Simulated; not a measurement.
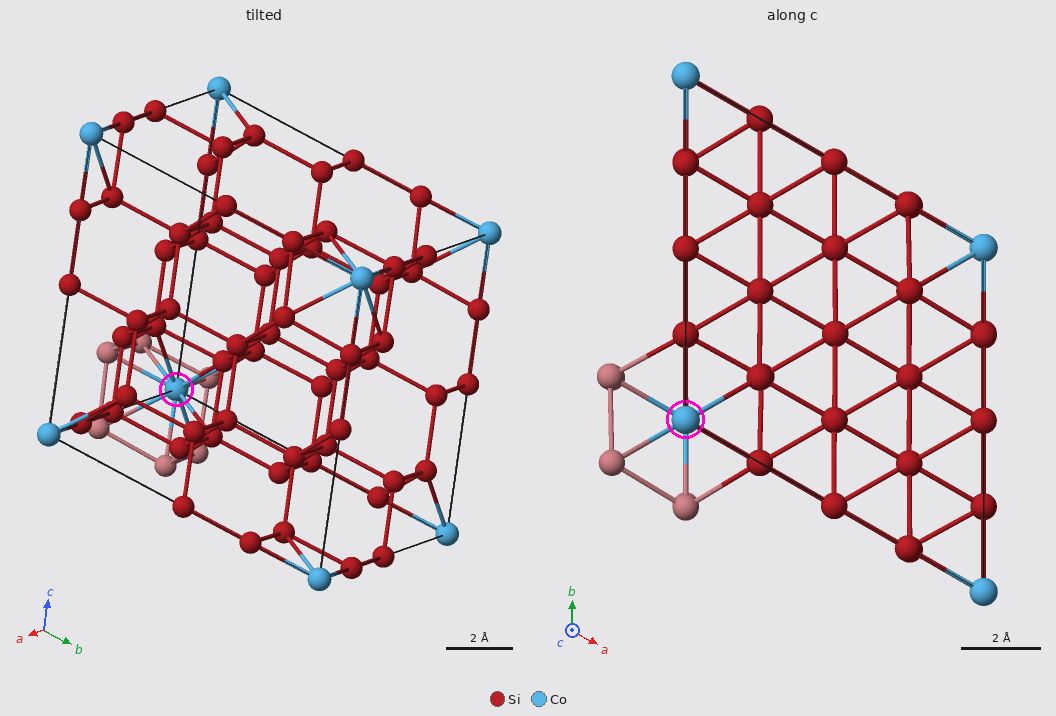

The crystal in a ball-and-stick representation, seen slightly off an axis and along the c axis. The edges of the simulation cell are marked. The neighbours of the ringed atom that lie outside the box are added in fainter colours.

The lattice constants are a = 9.356 Å, b = 9.356 Å, c = 9.356 Å, α = 109.47°, β = 109.47°, γ = 109.47°.

Bond cut-offs: Co–Si up to 3.08 Å, Si–Si up to 2.58 Å (cut-off distances).

The composition is CoSi32.

Question: How far does the bonding extend?

Answer: The bonds build a three-dimensional framework.

Question: Which atom does the ring mark, and what are its neighbours?

Answer: It is the only cobalt atom in the cell, bonded to ten Si at about 2.4 to 2.7 Å.

The model was built from a structure listed in the Materials Project, repeated into a supercell with a point defect put in. Later steps of the study changed the cell or its atoms. It was run through an electronic-structure code as a DFT input.

The LDA path search behind this (33 atoms in its input) took 3.5 min of wall time on 8 threads of Intel Xeon 6975P-C (Granite Rapids), with a peak memory of 5.5 GiB. The host was shared with other jobs. The program was a development build.
